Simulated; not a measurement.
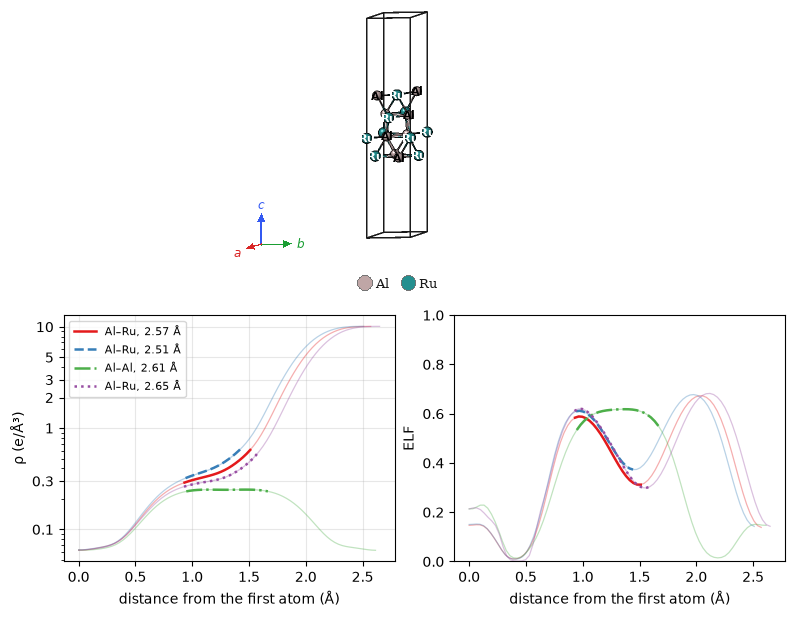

Figure 1: Al2Ru (slab). Valence pseudo-density and ELF along straight lines between neighbouring atoms. Thin, pale parts lie inside the atomic spheres. The structure is drawn too.

Relaxed with some atoms or directions held in place (force components of up to 1.0 eV/Å remain); computed without spin polarisation.

Method: DFT PBE, scalar-relativistic, plane waves, PAW.

The density is the valence pseudo-density of a PAW calculation; it isn't the true density close to the nuclei.

Input file:

```
crystal:
  lattice:
    - [4.6715837659, 0.0, 0.0]
    - [-2.2687706696, 4.0836716972, 0.0]
    - [0.0, 0.0, 23.6265550505]
  atoms:
    - { symbol: Al, position: [0.1709883337, 0.3290116663, 0.3597646793] }
    - { symbol: Al, position: [0.8290116663, 0.6709883337, 0.3597646793] }
    - { symbol: Ru, position: [0.5, 0.0, 0.3597646793] }
    - { symbol: Al, position: [0.3290116663, 0.6709883337, 0.4532548931] }
    - { symbol: Al, position: [0.6709883337, 0.3290116663, 0.4532548931] }
    - { symbol: Ru, position: [0.0, 0.0, 0.4532548931] }
    - { symbol: Al, position: [0.6709883337, 0.8290116663, 0.5467451069] }
    - { symbol: Al, position: [0.3290116663, 0.1709883337, 0.5467451069] }
    - { symbol: Ru, position: [0.0, 0.5, 0.5467451069] }
    - { symbol: Al, position: [0.8290116663, 0.1709883337, 0.6402353207] }
    - { symbol: Al, position: [0.1709883337, 0.8290116663, 0.6402353207] }
    - { symbol: Ru, position: [0.5, 0.5, 0.6402353207] }
basis:
  ecutwfc: 420
kpoints:
  mp_grid: { grid: [7, 7, 1] }
hamiltonian:
  xc: pbe
scf:
  occupations: { method: gaussian, width: 0.05 }
output:
  forces: true
  eigenvalues: true
  write_density: true
  write_potential: true
  elf: true
  volumetric_format: npy
relax:
  adjacent_minimum: "off"
  f_tol: 0.03
  max_steps: 70
  constraints: [{ sites: [0, 1, 2, 3, 4, 5] }]
efield:
  axis: 3
  dipole_correction: true
  ramp_width: 0.04
```

Run with:

```sh
dft run input.yaml --threads 1 --pin off --max-ram 2560MiB --backend cpu --events-out ev --progress --plain --runs-dir out
```

The fields are those of the run's last geometry, not of the input's.

Compare the contacts.

Al–Ru (2.57 Å): the density is about 0.39 e/Å³ at the midpoint; the ELF is about 0.40 at the midpoint.
Al–Ru (2.51 Å): ρ at the midpoint is about 0.44 e/Å³; the ELF peaks at about 0.60 between the atoms.
Al–Al (2.61 Å): ρ at the midpoint is about 0.25 e/Å³; the ELF peaks at about 0.60 between the atoms.
Al–Ru (2.65 Å): ρ at the midpoint is about 0.34 e/Å³; the ELF is about 0.40 at the midpoint.

Timing: a run of the PBE relaxation behind this (12 atoms in its input) took 12 min of wall time on one thread of Intel Xeon at 2.5 GHz (Skylake/Cascade Lake), with a peak memory of 0.85 GiB. The host was shared, and the program was a development build.
